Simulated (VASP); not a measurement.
LaAlO₃ (space group R-3c, No. 167): an entry of the Crystallography Open Database, as set up for an electronic-structure calculation.

```cif
data_structure
_symmetry_space_group_name_H-M 'R-3c:H'
_symmetry_Int_Tables_number 167
_cell_length_a 5.3864
_cell_length_b 5.3864
_cell_length_c 13.1907
_cell_angle_alpha 90.000
_cell_angle_beta 90.000
_cell_angle_gamma 120.000
_cell_volume 331.43
loop_
_atom_site_label
_atom_site_type_symbol
_atom_site_symmetry_multiplicity
_atom_site_Wyckoff_symbol
_atom_site_fract_x
_atom_site_fract_y
_atom_site_fract_z
_atom_site_occupancy
La1 La 6 a 0.33333 0.66667 0.41667 1
Al1 Al 6 b 0.33333 0.66667 0.16667 1
O1 O 18 e 0.17827 0.84493 0.08333 1
```

Describe how the polyhedra about La are linked (bonds: La–O below 3.1 Å).

La: LaO12 cuboctahedron, sharing faces with six neighbours and corners with twelve neighbours.

They form a three-dimensional framework of corner- and face-sharing cuboctahedra.

Centre to centre across a shared face: 3.81 Å; across a shared corner: 5.39 Å.

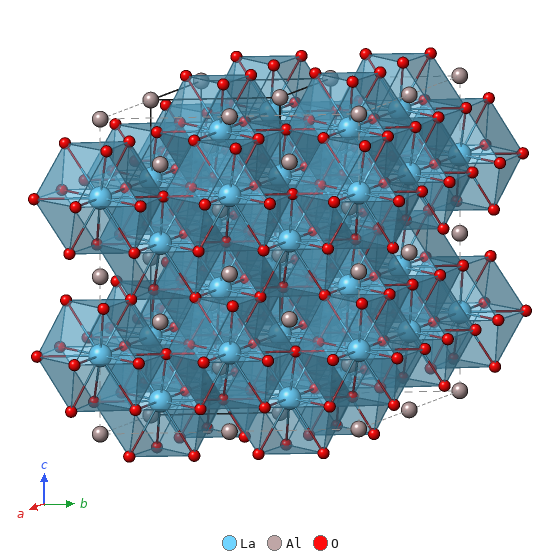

Polyhedra are drawn about La (bonds: La–O below 3.1 Å); other atoms are plain spheres.

Timing: the PBE single point behind this (10 atoms in its input) needed 3.1 min of wall time on one MPI rank of Intel Xeon Platinum 8259CL (Skylake/Cascade Lake). Command: `mpirun -np 1 vasp_std > vasp.out`. The host was shared, so the time is rough.
